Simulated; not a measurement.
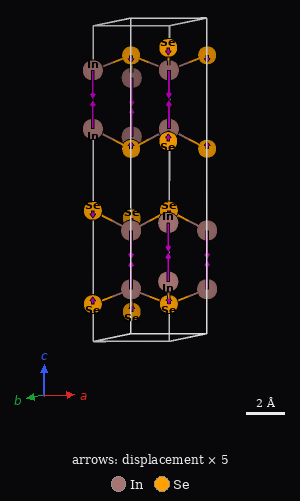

A relaxation of crystalline InSe (set up in P6_3/mmc) (coarse preliminary run). The starting structure is drawn; purple arrows show the displacements (the part carried along by the change of the cell is left out), 5 times their true length.

A ball-and-stick model of the cell of the calculation, seen from a free direction.

Level of theory: DFT PBE, scalar-relativistic, plane waves, PAW. Settings: plane-wave cutoff 420 eV; k-point mesh 6 × 6 × 1; occupations gaussian; smearing width 0.1 eV; no spin polarisation; cell and atoms relaxed; force threshold 0.04 eV/Å; at most 70 steps.

What happened in the run?

Answer. The largest moves relative to the cell, 0.33 Å, are those of In atoms. Largest moves by element: In 0.33 Å, Se 0.08 Å. Cell: a = b 4.050 → 4.086 Å (+0.9 %), c 16.930 → 18.710 Å (+10.5 %). Volume +12.5 %. Near-neighbour distances that change, for instance: In–In 3.149 → 2.823 Å, In–Se 2.517 → 2.681 Å. Among the angles between lasting bonds that change: Se–In–Se 107.1° → 99.3°, In–Se–In 107.1° → 99.3°. The space group stays P6_3/mmc (No. 194). After 6 accepted moves (7 points after the start) the energy has fallen by 241 meV per atom. Largest force component: 2.9 eV/Å at the start, 0.003 eV/Å at the end. The pressure goes from 7.65 to 0.05 GPa. At 1 point the geometry stayed and the basis and grid were re-selected for the new cell (energy shift of 0.6 meV per atom at most each time). The run took 53 s on 1 thread of Intel(R) Xeon(R) Platinum 8375C CPU @ 2.90GHz (Ice Lake) (shared host), peak memory 0.57 GiB.

Limits of the set-up: without a dispersion correction the spacing of layers or molecules that only dispersion holds together is unreliable.
